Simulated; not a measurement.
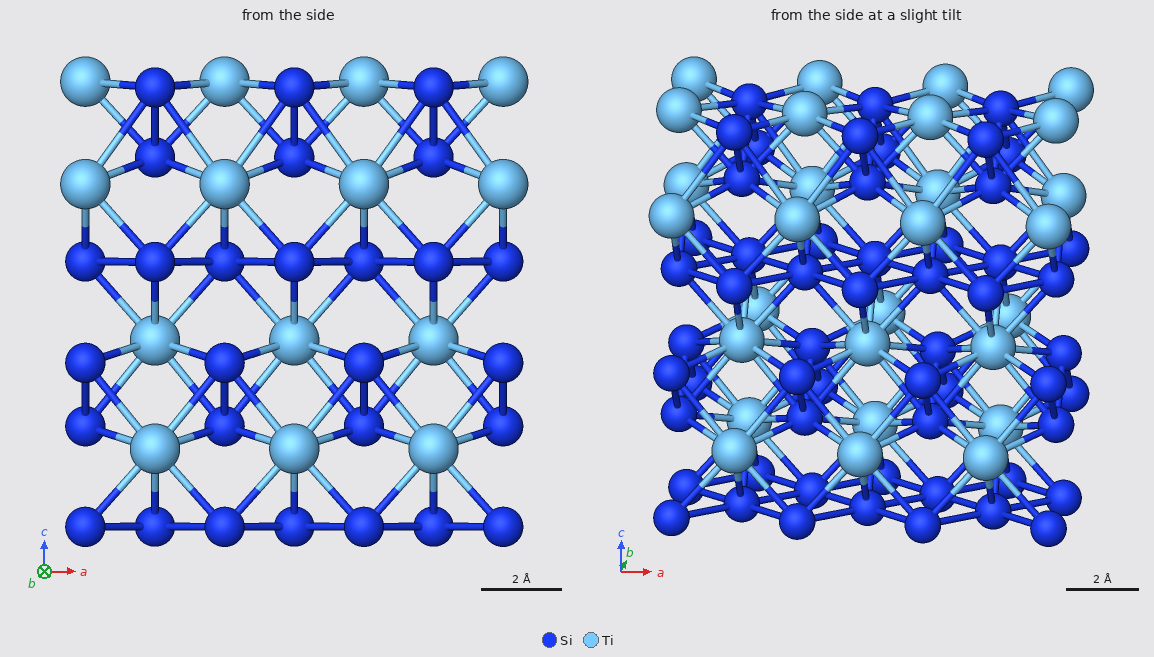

A ball-and-stick picture of a periodic slab, seen from the side and from the side at a slight tilt. The surface normal points up in side views; the vacuum is left out. 3×2 cells are drawn in the plane, with atoms at the edges repeated.

The cell holds 4 Ti, 8 Si. The slab was cut from bulk TiSi2 (Cmcm).

Q: Which atoms form the outer planes?

A: The top face ends in Si and Ti, the bottom face in Si. The faces differ, so the slab can carry a dipole.

Q: How far apart are the outermost atoms along the normal?

A: About 11 Å from the lowest to the highest atom.

Q: On which plane does the slab lie?

A: (0 1 0).

Level of theory and settings: DFT PBEsol, scalar-relativistic, plane waves, PAW, plane waves up to 420 eV, the zone sampled with 8×8×1 points, Gaussian smearing of 0.1 eV, no spin polarisation.

Q: Estimate the work function for the two faces.

A: 3.73 eV at the top and 5.20 eV at the bottom.

The cell started as a structure based on an entry of the Materials Project, from which, or from its relaxed cell, a slab was cut. The atoms were relaxed in a fixed cell with DFT PBEsol, scalar-relativistic, plane waves, PAW, but for six held in place.

Some atoms or directions were held in place while the rest relaxed, and force components of up to 0.9 eV/Å remain.

Timing: a run of the PBEsol relaxation behind this (12 atoms in its input) took 4.1 min of wall time on one thread of Intel Xeon Platinum 8375C (Ice Lake), with a peak memory of 0.75 GiB. Command: `dft run input.yaml --threads 1 --pin off --max-ram 2560MiB --backend cpu --events-out ev --progress --plain --runs-dir out`. The host was shared with other jobs. The program was a development build.
